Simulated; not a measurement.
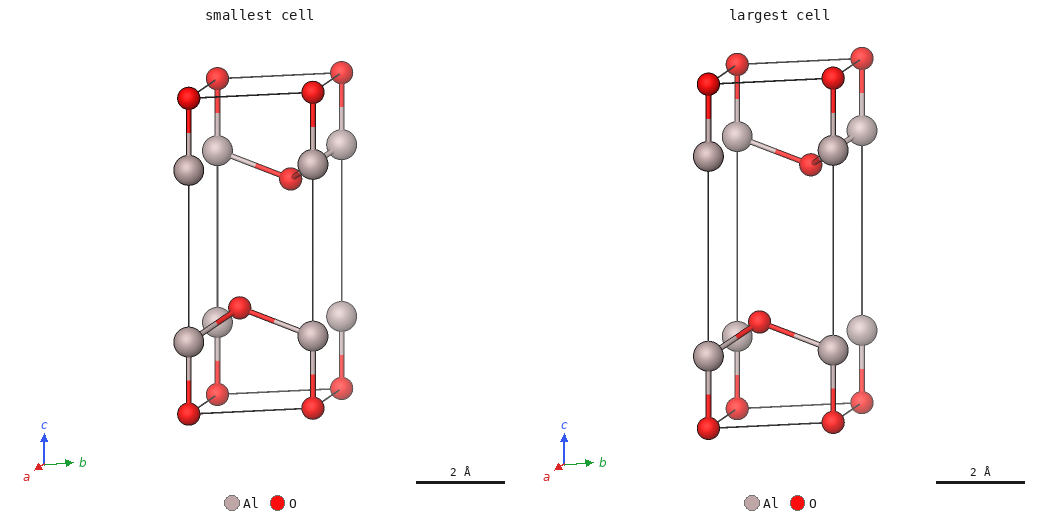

Al2O3, space group P-3m1 (No. 164), relaxed (cell and atoms, zero pressure) with four choices of dispersion term on top of PBEsol; the smallest and the largest of the relaxed conventional cells are drawn to one scale (sticks follow a distance rule). The start was a structure listed in the Materials Project. Other forms of this composition are known.

Alike in all runs: unnamed code; functional PBEsol; potentials built-in PAW; cutoff 420 eV; k mesh 10 × 10 × 4 on the run's cell of 5 atoms; occupations fermi-dirac, width 0.05 eV; no spin polarisation; no spin-orbit coupling.

| level | volume (Å³/atom) | a (Å) | c (Å) | gap (eV) |
| --- | --- | --- | --- | --- |
| D3(BJ)-ATM | ? | ? | ? | ? |
| D4 | 11.35 | 2.979 | 7.385 | 2.40 |
| none | 12.33 | 2.988 | 7.972 | 2.40 |
| D3(BJ) | 11.22 | 2.975 | 7.314 | 2.41 |

**What does D3(BJ)-ATM give?**

Volume 11.29 Å³/atom; a 2.977 Å; c 7.353 Å; gap 2.40 eV. That is between D3(BJ) and D4 in volume.

**Order the levels by the relaxed volume, smallest first.**

D3(BJ) (11.22 Å³/atom), D3(BJ)-ATM (11.29 Å³/atom), D4 (11.35 Å³/atom), none (12.33 Å³/atom). Rows within a few tenths of a per cent can't be told apart.

Gaps are the least found among the computed k-points; where the band edges lie elsewhere, the true gap is smaller, at times by an eV.

Caveat: the plane-wave basis is chosen anew once the cell has moved, so the energies of steps on either side of that aren't comparable; semilocal functionals give gaps below the measured ones.

Run times: 4 timed runs behind this (inputs of 5 atoms) needed 14 to 21 s of wall time each, on 2 threads of Arm Neoverse V2. Of these: PBEsol+D3(BJ) cell relaxation, 14 s; PBEsol+D4 cell relaxation, 16 s; PBEsol cell relaxation, 21 s. Launch command: `dft run input.yaml --threads 2 --pin off --max-ram 5632MiB --backend cpu --events-out ev --progress --plain --runs-dir out`. The times give a sense of scale, and aren't a controlled comparison. The hosts were shared, and the program was a development build.
